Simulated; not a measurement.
System GaN (space group F-43m, No. 216); source of the atomic positions: the input geometry of an electronic-structure calculation (not necessarily at equilibrium).

```yaml
crystal:
  lattice:
    - [4.54848, 0.00000, 0.00000]
    - [0.00000, 4.54848, 0.00000]
    - [0.00000, 0.00000, 4.54848]
  atoms:
    - { symbol: Ga, position: [0.00000, 0.00000, 0.00000] }
    - { symbol: N, position: [0.25000, 0.25000, 0.25000] }
    - { symbol: Ga, position: [0.00000, 0.50000, 0.50000] }
    - { symbol: N, position: [0.25000, 0.75000, 0.75000] }
    - { symbol: Ga, position: [0.50000, 0.00000, 0.50000] }
    - { symbol: N, position: [0.75000, 0.25000, 0.75000] }
    - { symbol: Ga, position: [0.50000, 0.50000, 0.00000] }
    - { symbol: N, position: [0.75000, 0.75000, 0.25000] }
```

Bonds are taken as Ga–N below 2.2 Å; no other contact counts. Simplification: prune 0- and 1-connected atoms, fold 2-connected ones into links.

What net does this leave?

The result is a uninodal 4-connected, three-periodic net: Ga and N are 4-connected nodes. It is the dia net, known from diamond, zinc blende and cristobalite. It is a single net, without interpenetration.

```json
{"node": "Ga and N", "links": "4", "point symbol": "6^6", "coordination sequence": "4 12 24 42 64 92 124 162 204 252"}
```

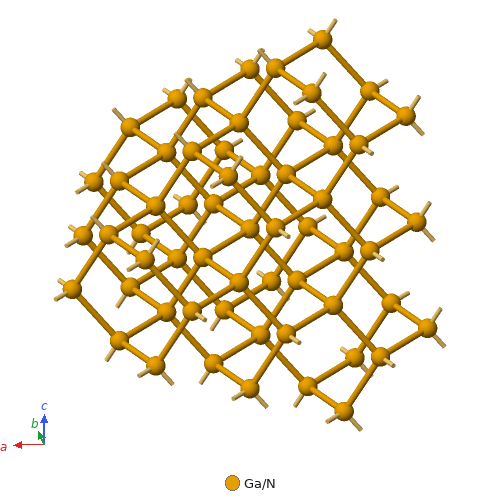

Nodes are coloured by topological kind. Edges to nodes outside the piece are drawn as stubs.

Run time: a run of the PBE single point behind this (2 atoms in its input) took 20 s on one thread of Arm Neoverse V2. The command was `dft run input.yaml --threads 1 --pin off --max-ram 2560MiB --backend cpu --events-out ev --progress --plain --runs-dir out`. The host was shared, and the program was a development build.
